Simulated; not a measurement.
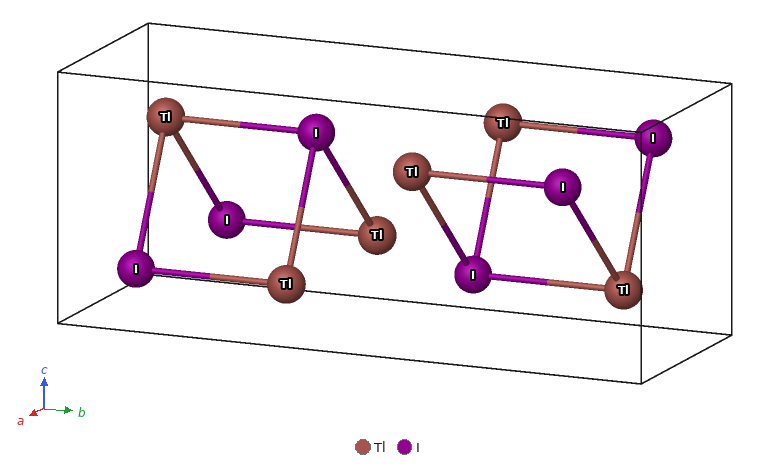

A ball-and-stick rendering, viewed slightly off an axis. The conventional unit cell is drawn as a box. Cell: a = 4.58 Å, b = 12.90 Å, c = 5.24 Å, α = 90.00°, β = 90.00°, γ = 90.00°.

Origin of the cell: a structure as deposited in the Crystallography Open Database. Earlier steps of the study may have refined or changed the cell and positions. The program was used for an electronic-structure calculation on it.

Q: Describe the arrangement of the atoms.

A: The material is TlI. The symmetry is that of Cmcm (No. 63), on a base-centred orthorhombic lattice. One cell contains 4 Tl, 4 I, 8 atoms in all. Tl bonds to five I in a distorted square pyramidal arrangement at about 3.3 to 3.5 Å. Each I atom has five Tl in a distorted square pyramidal arrangement at about 3.3 to 3.5 Å around it. The contacts within bonding distance build TlI layers parallel to (010).

Run with DFT PBEsol, scalar-relativistic, plane waves, PAW and these settings: 420 eV cutoff, k-points about 0.24 Å⁻¹ apart, Gaussian smearing of 0.02 eV, no spin polarisation.

Q: Predict the gap.

A: A semiconductor at this level, with a gap of 1.90 eV, indirect.

Q: Predict the Bader charges.

A: Tl +0.53 e; I -0.53 e.

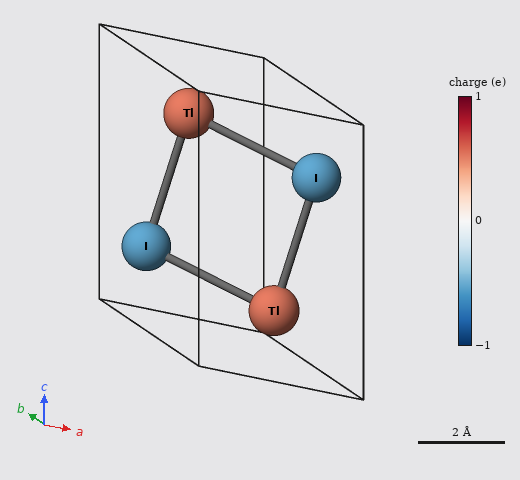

The atoms coloured by those charges. The run's cell of 4 atoms is drawn in a reduced setting, so axes and origin can differ from the first picture.

Q: Is this an equilibrium geometry for the method given?

A: No. The largest force is 0.02 eV/Å. The pressure is -0.7 GPa, so the cell would contract.

The PBEsol single point behind this (4 atoms in its input) needed 73 s of wall time on one thread of Intel Xeon Platinum 8488C (Sapphire Rapids). The command was `dft run input.yaml --threads 1 --pin off --max-ram 2560MiB --backend cpu --events-out ev --progress --plain --runs-dir out`. The host was shared, so the time is rough. The program was a development build.
